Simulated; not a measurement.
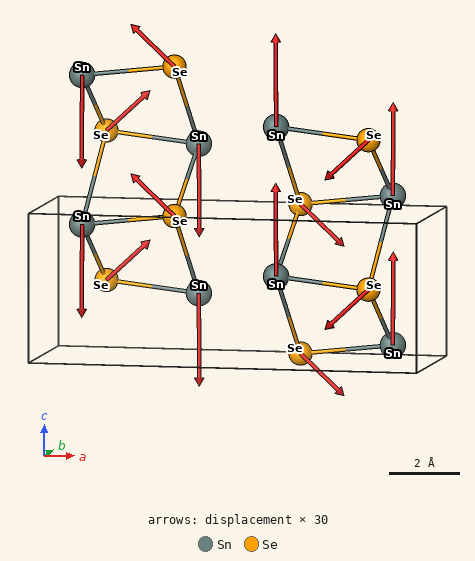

This is a relaxation of a crystal of SnSe (built on the database structure type). The starting structure is drawn; red arrows show the displacements (the part carried along by the change of the cell is left out), 30 times their true length.

Style: ball-and-stick. Shown: the cell of the calculation, repeated 1 × 1 × 2 with one cell outlined, slightly off an axis.

All numbers below come from DFT, r2SCAN+rVV10, plane waves, PAW. Set-up: plane-wave cutoff 500 eV; k-point mesh 2 × 6 × 6; occupations fermi dirac; smearing width 0.03 eV; no spin polarisation; cell and atoms relaxed; force threshold 0.01 eV/Å; at most 120 steps.

> Describe the change and its energy.

After 5 accepted moves (7 points after the start) the energy has fallen by 8.8 meV per atom. The largest force component goes from 0.12 to 0.0064 eV/Å. Pressure: 1.01 GPa at the start and −0.01 GPa at the end. The line search rejected the trial step at point 3 of the run, counted from 0. The SCF was repeated once at an unchanged geometry on a basis and grid sized afresh for the cell, which shifted the energy by 0.1 meV per atom at most. The largest moves relative to the cell, 0.091 Å, are those of Sn atoms. Largest moves by element: Sn 0.091 Å, Se 0.059 Å. The volume changes by +5.0 %, with a 11.483 → 11.580 Å (+0.8 %), b 4.156 → 4.124 Å (−0.8 %), c 4.358 → 4.571 Å (+4.9 %). Some distances before and after: Se–Sn 3.257 → 3.450 Å, Se–Sn 2.806 → 2.773 Å. Bond angles that change, for instance: Sn–Se–Sn 100.0° → 103.0°. The space group stays Pnma (No. 62).

Time and hardware: the r2SCAN+rVV10 relaxation behind this (8 atoms in its input) took 2.6 min of wall time on 4 threads of Arm Neoverse V1, with a peak memory of 1.6 GiB. Launch command: `dft run input.yaml --threads 4 --pin off --max-ram 4608MiB --backend cpu --events-out ev --progress --plain --runs-dir out`. The host was shared, and the program was a development build.
